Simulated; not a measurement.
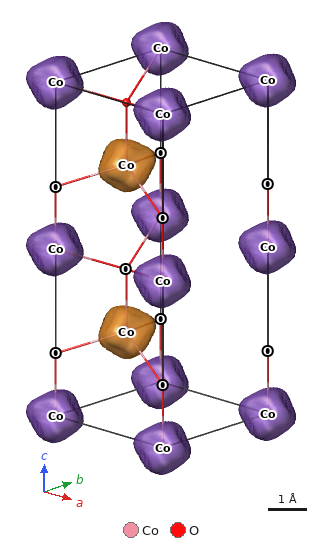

Figure. CoO. Isosurfaces of the spin density at +0.4 (orange) and −0.4 e/Å³ (purple), seen at an oblique angle. Sticks mark near contacts.

Space group P6₃mc (the run itself found P3m1); a cell that goes back to a database of computed crystals (as listed there, or changed since), not necessarily the ambient phase; the SCF solution may not be the lowest one; Hubbard U of 3.32 eV on Co d only; PAW files of the earlier set (soft_1); spin-polarised.

These are results of an electronic-structure code, DFT PBE+U, scalar-relativistic, plane waves, PAW, not measurements.

In a PAW calculation such maps are meaningful between the atoms, not at the nuclei.

```
Co O
1.0
    -3.28607    0.00000    0.00000
    -1.64303   -2.84582    0.00000
     0.00000    0.00000   10.59229
Co O
4 4
Cartesian
  0.0000 0.0000 0.0028
  0.0000 0.0000 5.2989
  -1.6430 -0.9486 2.6508
  -1.6430 -0.9486 7.9470
  0.0000 0.0000 1.9833
  0.0000 0.0000 7.2794
  -1.6430 -0.9486 4.6314
  -1.6430 -0.9486 9.9275
```

Q: Where is the spin, and how is it ordered?

A: The largest spin moments sit on Co: +2.4 μB (×2) and −2.4 μB (×2) in one cell of 8 atoms, with smaller moments on other sites: O (±0.09 μB): antiferromagnetic in this solution, which needn't be the ground state, with some nearest magnetic neighbours parallel and some opposed. The cell of the calculation (8 atoms) carries 0.0 μB of net spin moment.

The PBE+U single point behind this (8 atoms in its input) took 3.4 min of wall time on 2 threads of AMD EPYC (Zen 3), with a peak memory of 2 GiB. Launch command: `dft run input.yaml --threads 2 --pin off --max-ram 4096MiB --backend cpu --events-out ev --progress --plain --runs-dir out`. The host was shared, and the program was a development build.
